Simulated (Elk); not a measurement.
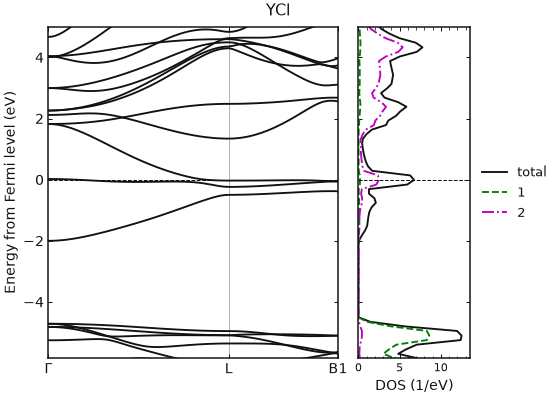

Band structure and density of states. Energies are counted from the Fermi level. The partial curves are projected inside the muffin-tin spheres; the rest of the total lies in parts that aren't drawn and between the spheres.

The material is YCl, space group R-3m (No. 166), 4 atoms in the primitive cell; a = 3.752 Å, c = 27.525 Å (hexagonal axes).

Elk 11.2.3 (patched build); TB-mBJ, all-electron APW+lo, no spin polarisation, no spin-orbit coupling, 8×8×8 k mesh, Fermi-Dirac smearing of 0.05 eV.

Q: The numbered curves are projections. Which is which? The candidates: Cl p, Y d.

A: 1 is Cl p; 2 is Y d.

Q: Metal, semiconductor or insulator?

A: A metal: bands cross the Fermi level along this path.

This is a model potential without an energy functional, so only levels have meaning. With so many states at the Fermi level a magnetic or distorted state may lie lower. The k mesh is thin for a metal, so its Fermi level is uncertain. In reduced coordinates of the cell that was run, L is (0.5, 0, 0) and B1 is (0.5, 0.176, −0.176).

Cost: the Elk run behind this (4 atoms in its input) took 17 min of wall time on 4 threads of Intel Xeon Platinum 8259CL (Skylake/Cascade Lake). Command: `OMP_NUM_THREADS=4 elk`. The host was shared, so the time is rough.
